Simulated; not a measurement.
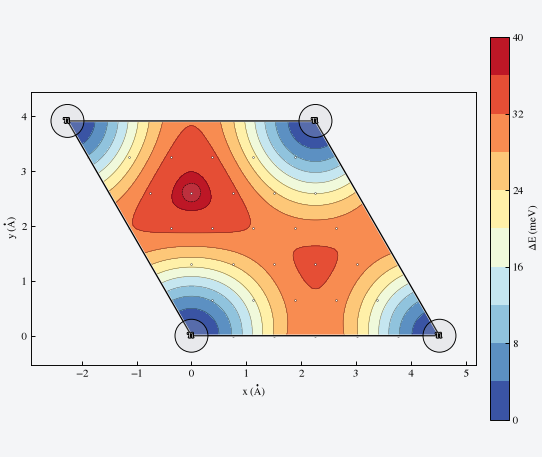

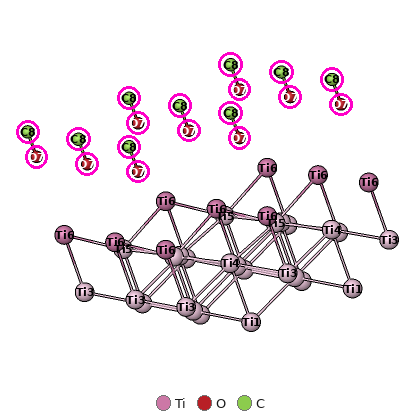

Energy landscape of CO on a Ti(111) slab cut from the Im-3m phase, its upper half relaxed before the scan (6 atoms of substrate and one adsorbate in a 1 × 1 cell). CO (O end down) is moved over the surface cell at a fixed height above a rigid substrate; the origin of the map has the adsorbate above Ti6; the height is held at 3.60 Å. Places are given modulo a cell vector. The map is drawn in real space over the plane of the surface. The scan uses a 6 × 6 grid; 10 points were computed and 26 follow by symmetry. Energies are in meV, from the lowest grid point. With one adsorbate in each 1 × 1 cell, its nearest image is 4.5 Å away, so neighbouring adsorbates interact. At a fixed height the lowest place need not be the adsorption site. The runs have no spin polarisation; a magnetic state may lie lower. These are results of DFT PBE+D3(BJ), scalar-relativistic, plane waves, PAW, not measurements. Settings: cutoff 420 eV, k-mesh 6×6×1, gaussian smearing 0.1 eV, no spin polarisation.

The picture shows filled contours, dots at the grid points, labelled circles for the atoms of the top layer and small ones for the second layer, the outline of one cell of the plane. Between grid points the surface is interpolated. The second picture is the structure at the lowest point; rings mark the moved atoms.

### What does the map say about the system?

The lowest grid point is at the top site over a surface Ti atom, (0/6, 0/6) of the cell vectors. It is the only kind of minimum in the scanned range. The highest grid point, a threefold hollow over a second-layer Ti atom, (2/6, 4/6) of the cell vectors, lies 36.9 meV above the lowest. On the interpolated surface the easiest way out of the lowest well to its copy in the next cell or period passes a barrier of about 31 meV.

Grid values (meV):

```
second ↓, first →   0/6   1/6   2/6   3/6   4/6   5/6
              5/6   8.4  21.2  33.0  33.0  21.2   8.4
              4/6  24.3  33.0  36.9  33.0  24.3  19.6
              3/6  31.8  33.0  33.0  31.8  30.0  30.0
              2/6  24.3  21.2  24.3  30.0  32.7  30.0
              1/6   8.4   8.4  19.6  30.0  30.0  19.6
              0/6   0.0   8.4  24.3  31.8  24.3   8.4
```

Time for the 10 points that were run: 9.7 min on 1 thread of AMD EPYC 7R43 64-Core Processor (Zen 3), on a shared host.

PAW datasets: the set soft_1.
